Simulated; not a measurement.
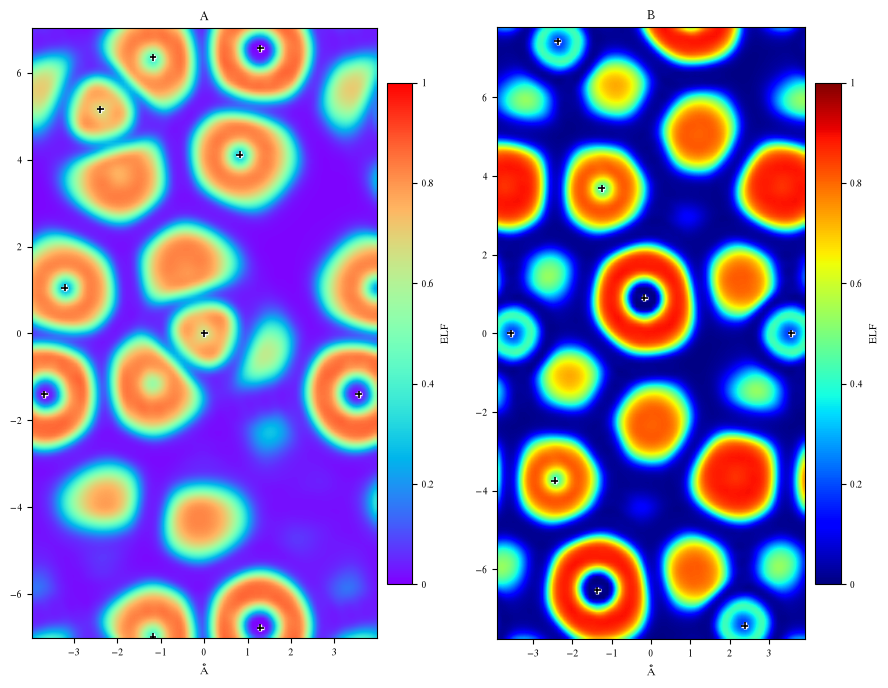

The ELF of 2 systems, each on a plane through atoms (crosses mark nuclei in the plane).

Level of theory: DFT r2SCAN, scalar-relativistic, plane waves, PAW.

System 1: LaVO₄, the (101) plane of the conventional cell. Space group P2₁/c; computed pressure about 2 GPa in this cell; computed without spin polarisation.

```xyz
24
Lattice="6.6612 0.0000 0.0135 0.0000 7.2453 0.0000 -4.8520 0.0000 6.7633" Properties=species:S:1:pos:R:3 pbc="T T T"
La    1.9920    1.1331    4.8931
La   -2.6089    4.7557    5.2653
La   -0.1829    6.1122    1.8836
La    4.4180    2.4896    1.5115
V    -1.3018    1.1974    4.7313
V     0.6849    4.8200    5.4270
V     3.1109    6.0479    2.0454
V     1.1242    2.4253    1.3497
O     1.8446    3.6054    5.0493
O    -2.4615    7.2281    5.1090
O    -0.0355    3.6399    1.7274
O     4.2706    0.0172    1.6677
O     2.2173    2.0189    2.5929
O     2.0178    5.6415    0.8022
O    -0.4082    5.2264    4.1838
O    -0.2087    1.6037    5.9745
O     2.0282    6.4816    3.2742
O     2.2069    2.8590    0.1209
O    -0.2191    0.7637    3.5025
O    -0.3978    4.3863    6.6558
O     1.6327    6.1204    6.0076
O    -2.2496    2.4977    4.1507
O     0.1764    1.1249    0.7691
O     4.0587    4.7476    2.6260
```

System 2: BaMgF₄, the (111) plane of the conventional cell. Space group Cmc2₁.

> Match each panel to its system.

Panel A is system 1, LaVO₄: the plane holds La, V and O. V–O (1.72 Å): the ELF peaks at about 0.80 in the valence shell of O, 0.6 Å from its nucleus, and is about 0.30 at the midpoint (no localised pair shows between them). Panel B is system 2, BaMgF₄: the plane holds Ba, Mg and F.

Wall times: r2SCAN cell relaxation (12 atoms), 51 s; r2SCAN single point (24 atoms), 57 s. They ran on 8 threads of Intel Xeon 6975P-C (Granite Rapids). Launch command: `dft run input.yaml --threads 8 --pin off --max-ram 22528MiB --backend cpu --events-out ev --progress --plain --runs-dir out`. Each time covers all that its run computed. The hosts were shared, and the program was a development build.
